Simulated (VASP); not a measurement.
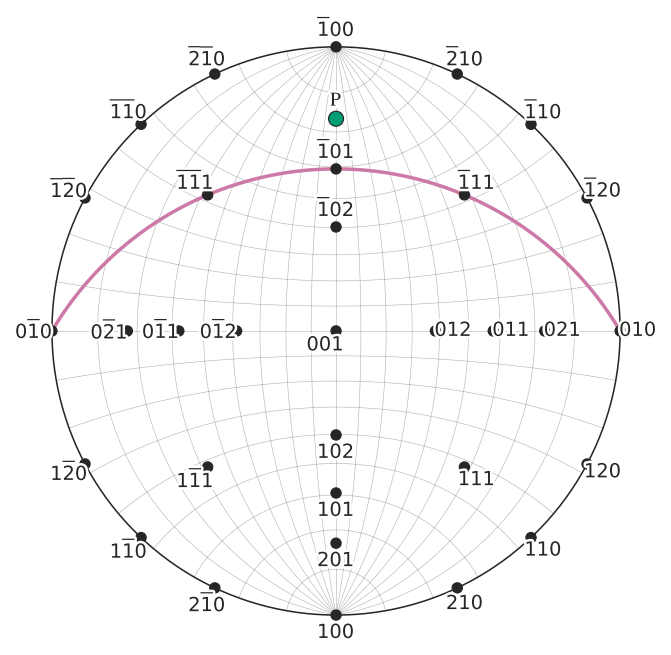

For Ta2O5, an entry of the Crystallography Open Database, as set up for an electronic-structure calculation: stereographic projection of plane normals (upper hemisphere) centred on (0 0 1). The drawing is computed from the coordinates (standard cell, symmetry found to 0.002 Å).

a = 3.677 Å, b = 3.897 Å, c = 6.217 Å, α = 90.00°, β = 90.00°, γ = 90.00°.

Index the pole marked P.

Answer. P is (−2 0 1), 73.5° from the centre.

Which zone does the coloured great circle trace?

Answer. The zone [1 0 1]: its poles satisfy h + l = 0.

What is the angle between the normals of (0 0 1) and (0 1 2), and what are their d_hkl = 1/|g|?

Answer. 38.6°; d = 6.217 Å and 2.430 Å.

Run time: the PBE single point behind this (7 atoms in its input) took 2 min (wall time) on one MPI rank of Intel Xeon Platinum 8488C (Sapphire Rapids). The host was shared with other jobs, which can slow a run.
